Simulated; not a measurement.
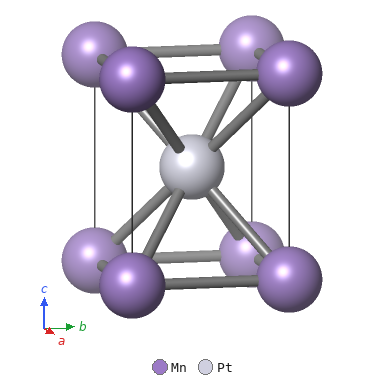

System: MnPt, space group P4/mmm (No. 123). The picture shows the cell.

The given structure:
```
CELL_PARAMETERS angstrom
2.83000 0.00000 0.00000
0.00000 2.83000 0.00000
0.00000 0.00000 3.66000
ATOMIC_POSITIONS crystal
Mn 0.00000 0.00000 0.00000
Pt 0.50000 0.50000 0.50000
```

Input of one of the runs behind the figure:
```
crystal:
  lattice:
    - [2.83, 0.0, 0.0]
    - [0.0, 2.83, 0.0]
    - [0.0, 0.0, 3.66]
  atoms:
    - { symbol: Mn, position: [0.0, 0.0, 0.0], spin: 4.0 }
    - { symbol: Pt, position: [0.5, 0.5, 0.5] }
basis:
  ecutwfc: 420
kpoints:
  mp_grid: { grid: [14, 14, 12] }
hamiltonian:
  xc: pbe
scf:
  occupations: { method: gaussian, width: 0.1 }
  lower_state_search: "off"
output:
  forces: true
  stress: true
  eigenvalues: true
  populations: true
magnetization:
  spin_polarized: true
relax:
  adjacent_minimum: "off"
  f_tol: 0.01
  max_steps: 60
  cell: { stress_tol: 0.05 }
```

Run as:
```bash
dft run input.yaml --threads 1 --pin off --max-ram 2560MiB --backend cpu --events-out ev --progress --plain --runs-dir out
```

Calculation: several magnetic starts of one crystal ranked with cell and atoms relaxed in each order, signs over the magnetic atoms (u up, d down), a propagation vector with a half doubling the cell with reversed moments; plane-wave DFT of a periodic cell. Level: PBE.

```tsv
setting	value
cell charge	0 e
exact exchange fraction	0
dispersion correction	none
potentials	PAW default
wave cutoff	420 eV
k mesh	14x14x12
occupation rule	Gaussian
occupation width	0.1 eV
```

The k mesh is that of the cell as given; doubled cells use half as many points along the doubled vectors; key: 1 = non-magnetic; 2 = ferromagnetic; 3 = antiferromagnetic doubled q=(0 1/2 0).

Predict the energy above the lowest of each magnetic start.

Among these starts the lowest is no. 3; the next, no. 2, is 94 meV/atom higher.

```json
{"magnetic start": "no. 1", "energy above the lowest (meV/atom)": "417", "largest site moment (μB)": "0.000", "final order": "non-magnetic"}
{"magnetic start": "no. 2", "energy above the lowest (meV/atom)": "94", "largest site moment (μB)": "3.876", "final order": "ferromagnetic"}
{"magnetic start": "no. 3", "energy above the lowest (meV/atom)": "0", "largest site moment (μB)": "3.707", "final order": "antiferromagnetic"}
```

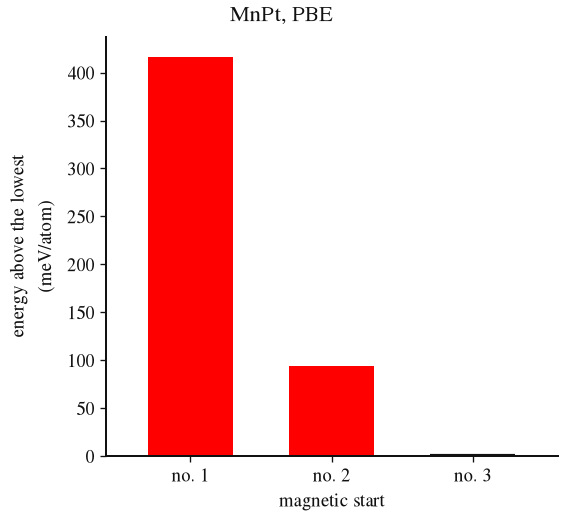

Cost: 3 timed runs behind this (PBE cell relaxation; inputs of 2 to 4 atoms) needed 65 s to 2.9 min of wall time each, on one thread of Arm Neoverse V1. The hosts were shared with other jobs. The program was a development build.
